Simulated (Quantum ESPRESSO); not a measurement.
System: ZrO₂, space group P4_2/nmc (No. 137).

Starting cell:
```
Zr O
1.0
     3.59610    0.00000    0.00000
     0.00000    3.59610    0.00000
     0.00000    0.00000    5.17700
Zr O
2 4
Cartesian
  1.7980 1.7980 2.5885
  0.0000 0.0000 0.0000
  1.7980 0.0000 4.1261
  1.7980 0.0000 1.5376
  0.0000 1.7980 3.6394
  0.0000 1.7980 1.0509
```

Computed with Quantum ESPRESSO 7.5: plane-wave DFT, no spin polarisation; energies at scaled volumes of the given cell, shape and fractions fixed, counted from the fit's minimum, third-order Birch-Murnaghan fit. Level: PBE.

- k mesh: 7×7×5
- occupations: Fermi–Dirac
- smearing width: 0.05 eV
- potentials: GBRV 1.5 PBE
- wave cutoff: 612.3 eV
- density cutoff: 4898 eV

Describe the result: the energy and pressure against volume. The volume takes the values 10.49, 10.71, 10.93, 11.16, 11.38, 11.60, 11.83 Å³/atom.

A third-order Birch–Murnaghan fit gives V0 = 11.41 Å³/atom, B0 = 230 GPa and B′ = 4.2. The energy is 62.17 meV/atom at volume 10.49 Å³/atom and 10.13 meV/atom at 11.83 Å³/atom; the lowest computed point is at volume 11.38 Å³/atom (0.07 meV/atom). The pressure falls from 23.03 GPa at volume 10.49 Å³/atom to −7.72 GPa at 11.83 Å³/atom, and changes sign near 11.41 Å³/atom.

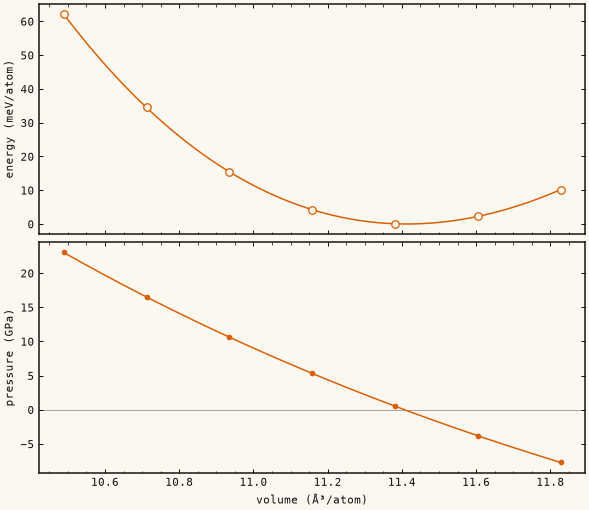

Caveats: the atomic fractions, and in a volume scan the shape, are frozen while scaling, which makes layered, chain and framework solids too stiff.

Timing: the PBE equation of state behind this (6 atoms in its input) took 3.1 min of wall time on 2 MPI ranks of Arm Neoverse V1. The command was `OMP_NUM_THREADS=1 mpirun -n 2 pw.x -nk 2 -in pw.in > pw.out`. The host was shared with other jobs, which can slow a run.
